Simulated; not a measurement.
**What a change does: single-point calculation on Ni**

System: Ni (P-1, 1 atom in the cell).
Method of the first run: DFT PBE, scalar-relativistic, plane waves, PAW, spin-polarised.

The structure derives from an entry of the Crystallography Open Database. Text and figures count atoms from 1; the logs count them from 0 in places.

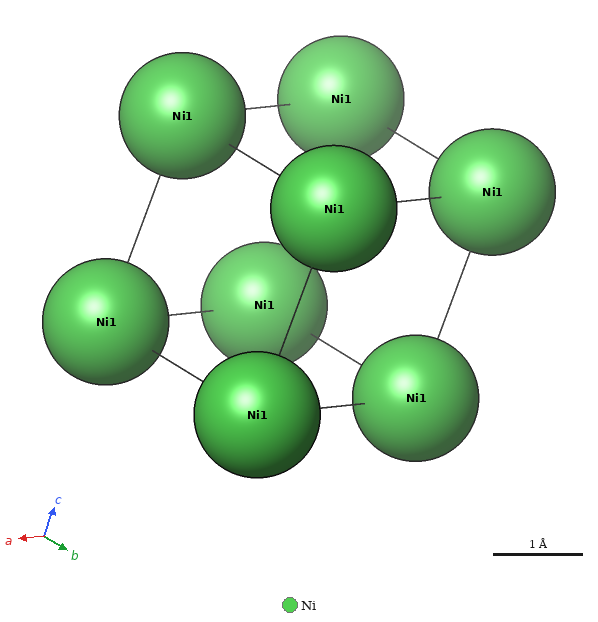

The structure as given in the input (spheres-only view of the reduced cell, seen at an oblique angle; atoms are numbered from 1 in the order of the input).

**Input, the first run**
```yaml
crystal:
  lattice:
    - [0.2176637194, 1.4314388543, 1.8330416811]
    - [1.9789470462, 0.0546208715, 1.996084529]
    - [2.0021232184, 1.6176578745, 0.0314446993]
  atoms:
    - { symbol: Ni, position: [0.0, 0.0, 0.0], spin: 0.75 }
basis:
  ecutwfc: 420
kpoints:
  mp_grid: { grid: [16, 16, 16] }
hamiltonian:
  xc: pbe
scf:
  occupations: { method: gaussian, width: 0.15 }
output:
  forces: true
  stress: true
  eigenvalues: true
  populations: true
magnetization:
  spin_polarized: true
```

Launched with:
```bash
dft run input.yaml --threads 1 --pin off --max-ram 2560MiB --backend cpu --events-out ev --progress --plain --runs-dir out
```

Hardware: 1 thread of Arm Neoverse V2, 128 GiB of memory available, shared host.

**Output, shortened to warnings, some set-up lines, iterations and results (the first run)**
```
Basis set: ecut = 420 eV, 203 PW (Γ), exchange–correlation on 32×40×36 points (8 copies of the dense FFT grid, shifted against one another)
Symmetry: 2 space group operations
k-points: 2052 of 4096
Initial density: superposition of atomic densities (chi_scale 0.1, normalization cell)
[...]
SCF iter   1: F=—  HF=-5838.571321 eV  |F-HF|=—  |Δ(HF+E_count)|=         —  Δρ=7.02e-2 (↑3.18e-2 ↓7.02e-2)  dr2=6.41e-1  dr2_m=3.96e-2  M=0.743 μB ∫|m|=0.781 μB  β_m=0.30  …
SCF iter   2: F=—  HF=-5838.500602 eV  |F-HF|=—  |Δ(HF+E_count)|=   7.07e-2  Δρ=4.44e-2 (↑4.44e-2 ↓3.33e-2)  dr2=2.90e-1  dr2_m=7.26e-3  M=0.686 μB ∫|m|=0.730 μB  β_m=0.25  …
SCF iter   3: F=—  HF=-5838.697310 eV  |F-HF|=—  |Δ(HF+E_count)|=   1.97e-1  Δρ=1.90e-2 (↑1.90e-2 ↓1.37e-2)  dr2=3.25e-2  dr2_m=5.61e-3  M=0.684 μB ∫|m|=0.730 μB  β_m=0.62  …
SCF iter   4: F=—  HF=-5839.383927 eV  |F-HF|=—  |Δ(HF+E_count)|=   6.87e-1  Δρ=3.09e-2 (↑1.15e-2 ↓3.09e-2)  dr2=1.03e-1  dr2_m=1.16e-2  M=0.591 μB ∫|m|=0.649 μB  β_m=0.32  …
SCF iter   5: F=—  HF=-5839.103433 eV  |F-HF|=—  |Δ(HF+E_count)|=   2.80e-1  Δρ=1.05e-2 (↑1.05e-2 ↓9.97e-3)  dr2=1.38e-2  dr2_m=2.12e-3  M=0.642 μB ∫|m|=0.692 μB  β_m=0.33  …
SCF iter   6: F=—  HF=-5839.417968 eV  |F-HF|=—  |Δ(HF+E_count)|=   3.15e-1  Δρ=3.83e-3 (↑2.56e-3 ↓3.83e-3)  dr2=4.94e-4  dr2_m=4.24e-4  M=0.576 μB ∫|m|=0.631 μB  β_m=0.58  …
SCF iter   7: F=—  HF=-5839.490376 eV  |F-HF|=—  |Δ(HF+E_count)|=   7.24e-2  Δρ=1.28e-3 (↑4.12e-4 ↓1.28e-3)  dr2=8.94e-5  dr2_m=3.95e-5  M=0.527 μB ∫|m|=0.586 μB  β_m=0.57  …
SCF iter   8: F=—  HF=-5839.490318 eV  |F-HF|=—  |Δ(HF+E_count)|=   5.78e-5  Δρ=3.95e-4 (↑3.95e-4 ↓3.77e-4)  dr2=2.20e-5  dr2_m=3.60e-6  M=0.529 μB ∫|m|=0.588 μB  β_m=0.79  …
SCF iter   9: F=—  HF=-5839.490370 eV  |F-HF|=—  |Δ(HF+E_count)|=   5.16e-5  Δρ=9.68e-5 (↑6.33e-5 ↓9.68e-5)  dr2=3.88e-7  dr2_m=2.59e-7  M=0.528 μB ∫|m|=0.587 μB  β_m=0.79  …
SCF iter  10: F=—  HF=-5839.490371 eV  |F-HF|=—  |Δ(HF+E_count)|=   1.57e-6  Δρ=4.46e-5 (↑1.67e-5 ↓4.46e-5)  dr2=1.87e-7  dr2_m=2.77e-8  M=0.528 μB ∫|m|=0.587 μB  β_m=0.90  …
SCF iter  11: F=—  HF=-5839.490371 eV  |F-HF|=—  |Δ(HF+E_count)|=   1.56e-7  Δρ=1.27e-5 (↑2.09e-6 ↓1.27e-5)  dr2=1.11e-8  dr2_m=3.40e-9  M=0.527 μB ∫|m|=0.587 μB  β_m=0.91  …
SCF iter  12: F=-5839.490371 eV  HF=-5839.490371 eV  |F-HF|=7.39e-10  |Δ(HF+E_count)|=  3.20e-10  Δρ=3.14e-6 (↑1.57e-6 ↓3.14e-6)  dr2=9.70e-10  dr2_m=1.00e-10  M=0.527 μB …
SCF 1 converged in 12 iterations: F = -5839.490371 eV  dr2 = 9.70e-10
SCF converged after 12 iterations
Magnetization: 0.5274 μB (9.2637 up, 8.7363 down)
Absolute magnetization: 0.5876 μB (∫|ρ↑−ρ↓|, with the PAW one-centre terms)
Spin contamination: 0.0047 ħ² per cell (⟨S²⟩ above its minimum at these occupations)
Per-site moments (μB) at R_I (Å): [(0.5555946213818709, 0.9246194341513302)]
Free energy (F): -5839.490371 eV
Harris-Foulkes:  -5839.490371 eV  (|F-HF|=7.39e-10)
Internal energy: -5839.471628 eV  (E = F + TS)
E sigma→0 (E₀):  -5839.481000 eV
Entropy (-TS):   -0.018743 eV (-18.743 meV/atom)
Fermi energy:    18.699733 eV
--- Per-component energies (eV) ---
  E_band       = -273.557492
  E_kinetic    = 283.393886
  E_local      = -3414.758942  (includes V_loc(G=0)·N_el)
  E_nonlocal   = 636.539266
  E_hartree    = 1428.612145
  E_xc         = -85.077449
  E_vxc        = -109.728591  (∫ρ·V_xc dr)
  E_paw        = -1630.310488  (= ΣΔE_a)
  E_vpaw       = -526.230084  (= ΣTr[D̂ρ^β])
  E_aug_tail   = 0.000492  (compensation charges beyond the density's cutoff)
  E_ewald      = -3057.870538
  E_smearing   = -0.018743  (= −TS)
  E_closure    = 0.000000  (closes the sum)
  Σ components = -5839.490371   (vs F -5839.490371, Δ=0.00e0)
--- Forces (eV/Å), atoms counted from 1 ---
  atom   1  Ni     0.00000000     0.00000000     0.00000000
  max |Σ_I F_I| component: 0.00e0 eV/Å
--- Stress (GPa, compression-positive) ---
       16.451819     -24.784883       2.089218
      -24.784883      15.471344      10.632691
        2.089222      10.632691       6.629931
  P = ⅓ Tr σ = 12.8510 GPa (128.510 kbar)
--- Löwdin populations: 1 site ---
  site symbol       q [e]    m [muB]
     0     Ni     17.7820     0.5490
  spilling = 0.012111 (of n_electrons = 18.000000)
```

For the second run the input was changed thus:
```diff
-basis:
-  ecutwfc: 420
-  mp_grid: { grid: [16, 16, 16] }
+  mp_grid: { grid: [11, 11, 11] }
-  populations: true
+accuracy: high
```

Predict how the results change.

The free energy of the second run is 0.02 meV per atom lower, the joint effect of these numerical settings. The SCF takes 16 iterations against 12. The irreducible k-points go from 2052 to 666. On the same kind of shared host the second run took about 0.36 times as long.

**Output, shortened to warnings, some set-up lines, iterations and results (the second run)**
```
Basis set: ecut = 420 eV, 203 PW (Γ), exchange–correlation on 36×48×40 points (8 copies of the dense FFT grid, shifted against one another)
Symmetry: 2 space group operations
k-points: 666 of 1331
Initial density: superposition of atomic densities (chi_scale 0.1, normalization cell)
[...]
SCF iter   1: F=—  HF=-5838.571942 eV  |F-HF|=—  |Δ(HF+E_count)|=         —  Δρ=7.27e-2 (↑2.98e-2 ↓7.27e-2)  dr2=6.43e-1  dr2_m=4.97e-2  M=0.759 μB ∫|m|=0.797 μB  β_m=0.30  …
SCF iter   2: F=—  HF=-5838.495269 eV  |F-HF|=—  |Δ(HF+E_count)|=   7.67e-2  Δρ=4.07e-2 (↑4.07e-2 ↓3.72e-2)  dr2=2.91e-1  dr2_m=4.42e-3  M=0.667 μB ∫|m|=0.710 μB  β_m=0.25  …
SCF iter   3: F=—  HF=-5838.692851 eV  |F-HF|=—  |Δ(HF+E_count)|=   1.98e-1  Δρ=1.62e-2 (↑1.59e-2 ↓1.62e-2)  dr2=3.28e-2  dr2_m=3.53e-3  M=0.663 μB ∫|m|=0.708 μB  β_m=0.60  …
SCF iter   4: F=—  HF=-5839.346333 eV  |F-HF|=—  |Δ(HF+E_count)|=   6.53e-1  Δρ=3.30e-2 (↑1.33e-2 ↓3.30e-2)  dr2=1.23e-1  dr2_m=1.23e-2  M=0.571 μB ∫|m|=0.627 μB  β_m=0.36  …
SCF iter   5: F=—  HF=-5839.209507 eV  |F-HF|=—  |Δ(HF+E_count)|=   1.37e-1  Δρ=1.22e-2 (↑4.41e-3 ↓1.22e-2)  dr2=6.22e-3  dr2_m=3.61e-3  M=0.592 μB ∫|m|=0.644 μB  β_m=0.54  …
[... 7 lines ...]
SCF iter  13: F=-5839.490392 eV  HF=-5839.490392 eV  |F-HF|=6.28e-9  |Δ(HF+E_count)|=   1.55e-8  Δρ=9.27e-6 (↑3.02e-6 ↓9.27e-6)  dr2=7.98e-9  dr2_m=1.26e-9  M=0.536 μB …
SCF iter  14: F=—  HF=-5839.490392 eV  |F-HF|=—  |Δ(HF+E_count)|=   1.28e-9  Δρ=2.18e-6 (↑6.29e-7 ↓2.18e-6)  dr2=1.91e-10  dr2_m=1.62e-10  M=0.536 μB ∫|m|=0.596 μB  β_m=0.83  …
SCF iter  15: F=—  HF=-5839.490392 eV  |F-HF|=—  |Δ(HF+E_count)|=  7.55e-11  Δρ=2.50e-7 (↑1.76e-7 ↓2.50e-7)  dr2=7.34e-13  dr2_m=3.74e-12  M=0.536 μB ∫|m|=0.596 μB  β_m=0.86  …
SCF iter  16: F=-5839.490392 eV  HF=-5839.490392 eV  |F-HF|=4.55e-12  |Δ(HF+E_count)|=  4.55e-12  Δρ=1.43e-7 (↑9.09e-8 ↓1.43e-7)  dr2=3.11e-12  dr2_m=9.66e-14  M=0.536 μB …
SCF 1 converged in 16 iterations: F = -5839.490392 eV  dr2 = 3.11e-12
SCF converged after 16 iterations
Magnetization: 0.5362 μB (9.2681 up, 8.7319 down)
Absolute magnetization: 0.5963 μB (∫|ρ↑−ρ↓|, with the PAW one-centre terms)
Spin contamination: 0.0045 ħ² per cell (⟨S²⟩ above its minimum at these occupations)
Per-site moments (μB) at R_I (Å): [(0.5644335848318949, 0.9246194341513302)]
Free energy (F): -5839.490392 eV
Harris-Foulkes:  -5839.490392 eV  (|F-HF|=4.55e-12)
Internal energy: -5839.472093 eV  (E = F + TS)
E sigma→0 (E₀):  -5839.481242 eV
Entropy (-TS):   -0.018299 eV (-18.299 meV/atom)
Fermi energy:    18.713239 eV
--- Per-component energies (eV) ---
  E_band       = -273.517715
  E_kinetic    = 283.401389
  E_local      = -3414.836511  (includes V_loc(G=0)·N_el)
  E_nonlocal   = 636.572577
  E_hartree    = 1428.673130
  E_xc         = -85.075061
  E_vxc        = -109.725373  (∫ρ·V_xc dr)
  E_paw        = -1630.337570  (= ΣΔE_a)
  E_vpaw       = -526.276414  (= ΣTr[D̂ρ^β])
  E_aug_tail   = 0.000492  (compensation charges beyond the density's cutoff)
  E_ewald      = -3057.870538
  E_smearing   = -0.018299  (= −TS)
  E_closure    = -0.000000  (closes the sum)
  Σ components = -5839.490392   (vs F -5839.490392, Δ=0.00e0)
--- Forces (eV/Å), atoms counted from 1 ---
  atom   1  Ni     0.00000000     0.00000000     0.00000000
  max |Σ_I F_I| component: 0.00e0 eV/Å
--- Stress (GPa, compression-positive) ---
       16.624868     -24.989608       2.217657
      -24.989608      15.589431      10.711616
        2.217657      10.711616       6.540495
  P = ⅓ Tr σ = 12.9183 GPa (129.183 kbar)
```

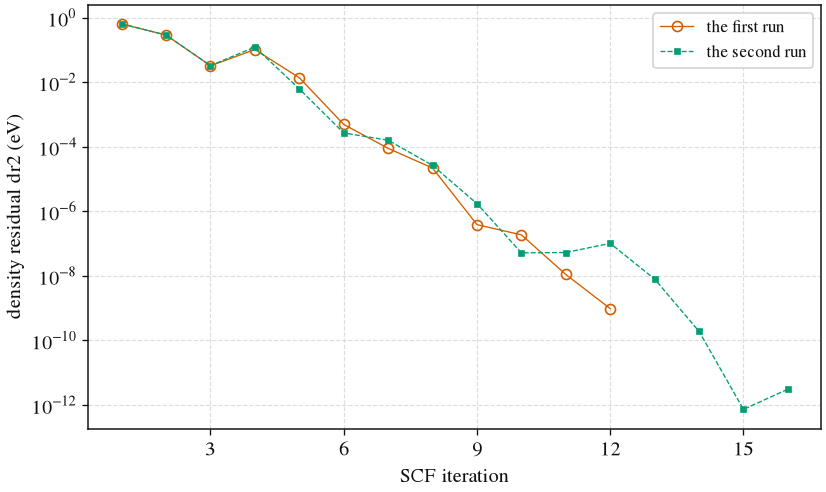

Convergence of the two runs: density residual dr2 against the SCF iteration. The first run takes 12 iterations in all, and the second run takes 16.

**The two runs side by side**

| quantity | the first run | the second run |
| --- | --- | --- |
| outcome | converged | converged |
| free energy per atom (eV) | −5839.4904 | −5839.4904 |
| energy per atom, smearing taken to zero (eV) | −5839.4810 | −5839.4812 |
| gap on the mesh (eV) | 0.00 | 0.00 |
| net moment of the cell (μB) | 0.53 | 0.54 |
| absolute moment of the cell (μB) | 0.59 | 0.60 |
| pressure (GPa) | 12.85 | 12.92 |
| largest force (eV/Å) | 0.000 | 0.000 |
| SCF iterations | 12 | 16 |
| irreducible k-points | 2052 | 666 |
| plane waves at Γ | 203 | 203 |
| wall time (shared host) | 70 s | 25 s |

For the second run: These settings are looser than, or depart from, a standard set-up, so the numbers are not reference values for this system.
